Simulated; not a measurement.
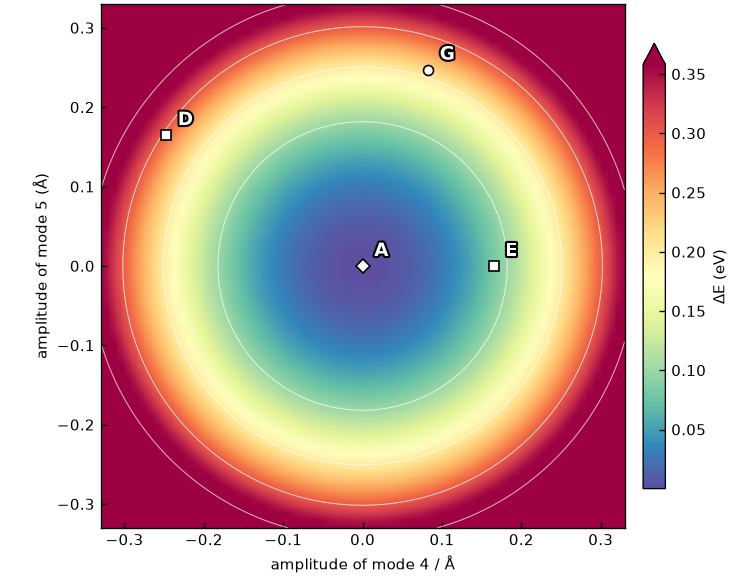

Ge (P6_3/mmc, No. 194; 8 atoms in the cell). 
- The energy is mapped over two normal modes frozen in (zone-centre modes of the 8-atom cell of this scan, which folds in the wave vector (0, 1/2, 0) of the primitive cell).
- The first coordinate is: amplitude of mode 4 (51 cm⁻¹), largest displacement; the second: amplitude of mode 5 (51 cm⁻¹), largest displacement.
- Nothing is relaxed (the cell and all other modes fixed).
- The scan uses a 9 × 9 grid; 25 points were computed and 56 follow by symmetry.
- Points are written as (first, second).
- Energies are in eV per cell, from the lowest grid point.
- 48 points of the grid have a gap on the k-mesh.
- These are results of an electronic-structure code, DFT PBEsol, scalar-relativistic, plane waves, PAW, not measurements. Settings: cutoff 420 eV, k-mesh 10×6×6 in the order of the run's cell vectors, gaussian smearing 0.15 eV, no spin polarisation.

Drawn: a smooth colour map with a few white contour lines, one colour for all values above the top of the scale, lettered points. Between grid points the surface is interpolated.

**Is E the lowest point of the computed grid?**

No. E lies 0.081 eV above the lowest grid point, which is at (0.000 Å, 0.000 Å).

**What kind of point is each of A, D, E, G: minimum, saddle, maximum or slope?**

A: minimum; D: on a slope; E: on a slope; G: on a slope. (In these two coordinates alone; a stationary point may lie a little off the grid point.)

PAW datasets: the set soft_1.

Cost: a run of the calculation behind this (8 atoms in its input) needed 22 min of wall time on 4 threads of Arm Neoverse V1. The command was `dft run input.yaml --threads 4 --pin off --max-ram 8192MiB --backend cpu --events-out ev --progress --plain --runs-dir out`. The host was shared with other jobs. The program was a development build.
